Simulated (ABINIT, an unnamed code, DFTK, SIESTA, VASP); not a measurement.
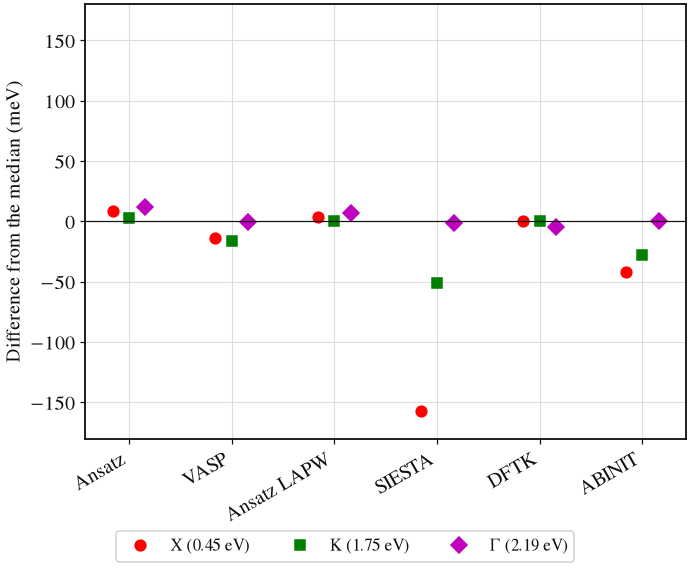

Lowest conduction level at each named k point, counted from the valence-band top at Γ, for rocksalt MgTe, space group Fm-3m (No. 225), 2 atoms in the primitive cell; cubic a = 5.945 Å. Six runs by five programs used PBE (no spin polarisation, no spin-orbit coupling) on the same cell and 8×8×8 k mesh. The plot shows each result less the median of the plane-wave and all-electron runs, which the legend gives.

> How well do the programs agree?

The plane-wave and all-electron programs (unnamed code, VASP, unnamed-code LAPW, DFTK and ABINIT) agree within 51 meV at these points; their potentials differ as well, also in the shells treated as valence. SIESTA departs by up to −157 meV (at X).

| program | kind | valence electrons | X (eV) | K (eV) | Γ (eV) |
| --- | --- | --- | --- | --- | --- |
| unnamed code | plane waves | 26 | 0.458 | 1.749 | 2.201 |
| VASP | plane waves | 8 | 0.435 | 1.730 | 2.189 |
| unnamed-code LAPW | all-electron | – | 0.453 | 1.747 | 2.197 |
| SIESTA | local basis | 26 | 0.292 | 1.695 | 2.188 |
| DFTK | plane waves | 26 | 0.449 | 1.746 | 2.185 |
| ABINIT | plane waves | 16 | 0.407 | 1.718 | 2.189 |

Settings. Unnamed-code PAW, 420 eV cutoff, Fermi-Dirac smearing of 0.05 eV (unnamed code). VASP PAW PBE potentials, release 64 (Te, Mg), 520 eV cutoff, Fermi-Dirac smearing of 0.05 eV (VASP 6.6.1). all-electron LAPW, Fermi-Dirac smearing of 0.05 eV (unnamed code). PseudoDojo 0.4 standard (PBE files), DZP (energy shift 0.002 Ry) basis, Fermi-Dirac smearing of 0.05 eV (SIESTA). dojo.nc.sr.pbe.v0_4_1.standard.upf (PBE), 1143 eV cutoff, Fermi-Dirac smearing of 0.05 eV (DFTK). JTH PAW PBE v2.0, 517 eV cutoff, Fermi-Dirac smearing of 0.05 eV (ABINIT).

LDA, GGA and most meta-GGA functionals understate gaps. The usual form of MgTe is wurtzite or NiAs-type. Spin-orbit coupling is left out, which matters for Te. SIESTA: the basis of atomic orbitals isn't converged, which shifts gaps and empty levels.

Wall times with 2 atoms in the input: PBE single point in the unnamed code (2 runs), 0.52 to 3.8 s each on 1 to 2 threads. The times give a sense of scale. The hosts were shared, and the unnamed code was a development build.
